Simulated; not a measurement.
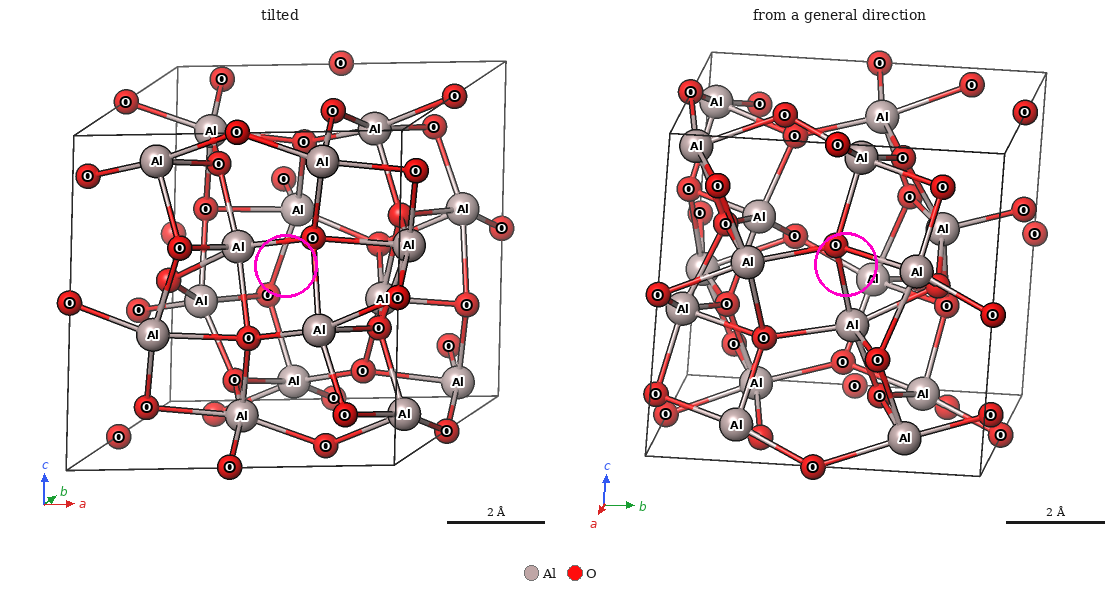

The figure gives a ball-and-stick picture of the atoms, viewed slightly off an axis and from a general direction. The lines enclose the supercell; boundary atoms appear with their images. The host is Al₂O₃, in a cell of 40 sites, and the cell carries a charge of +2. A ring marks the defect's site.

### Identify the point defect.

An oxygen vacancy. Around the empty site lie four Al and two O at about 2.1 to 2.4 Å.

The atoms were relaxed in the host's cell with DFT PBEsol, scalar-relativistic, plane waves, PAW.

Time and hardware: the PBEsol relaxation behind this took 33 s of wall time on 4 threads of Arm Neoverse V1. Shared machine; development build.
